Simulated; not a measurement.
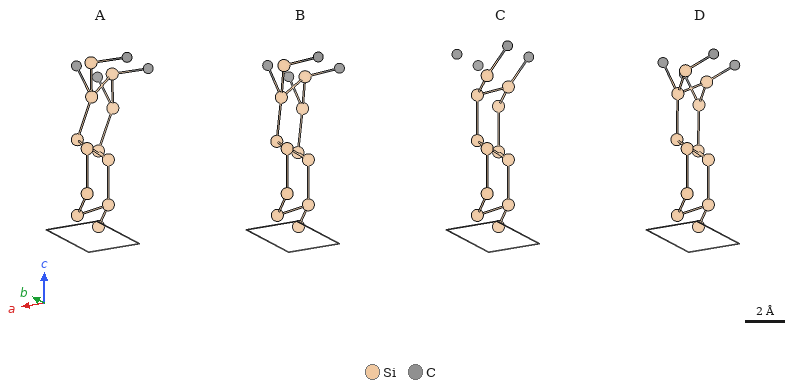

4 geometries from one constrained relaxation of a slab of composition Si6C (cut from the P6_3/mmc phase), in shuffled order. Style: ball-and-stick. Shown: the 1 × 2 repeat of the cell, outlined in the plane, without the vacuum, from a free direction.

Case: C put at a bridge Si-Si site. The slab is the (0 0 1) face of Si with C on it. 3 atoms are held fixed.

These are results of DFT PBEsol, scalar-relativistic, plane waves, PAW, not measurements. (plane-wave cutoff 420 eV; k-point mesh 9 × 9 × 1; occupations gaussian; smearing width 0.05 eV; collinear spin; dipole correction; atoms relaxed in a fixed cell; force threshold 0.03 eV/Å; at most 70 steps)

Put them in the order of the run, from the start to the converged end.

Answer. C, D, B, A. They are steps 0, 3, 5, 9, at +1.960 eV per cell of the calculation, +0.658 eV per cell of the calculation, +0.146 eV per cell of the calculation relative to the last. The C atom moves most: 1.24 Å at 58° to the normal (−c side). Largest moves by element: C 1.24 Å, Si 0.78 Å. The cell stays as it was. Among the contacts that change: C–Si 3.293 → 2.356 Å, Si–Si 2.308 → 3.142 Å, C–Si 2.453 → 1.863 Å, Si–Si 2.308 → 2.474 Å. New near contacts form, among them: C–Si (2.45 → 1.86 Å). Near contacts open, among them: Si–Si (2.31 → 3.14 Å). Bond angles that change, for instance: Si–Si–Si 106.9° → 129.4°, Si–Si–Si 109.0° → 129.5°, Si–Si–C 121.1° → 106.0°. The energy falls by 1.960 eV per cell of the calculation in 9 geometry steps. The largest force component left free by the constraints goes from 1.9 to 0.011 eV/Å. The run may lie on a higher electronic state than the lowest, so the end point isn't shown to be the ground-state structure.

Limits of the set-up: the periodic images lie only 3.8 Å apart, so the values are limited by the cell's size.

Run time: the PBEsol relaxation behind this (7 atoms in its input) took 18 min (wall time) on 2 threads of Intel Xeon at 2.5 GHz (Skylake/Cascade Lake), with a peak memory of 1.1 GiB. The command was `dft run input.yaml --threads 2 --pin off --max-ram 5120MiB --backend cpu --events-out ev --progress --plain --runs-dir out`. The host was shared with other jobs. The program was a development build.
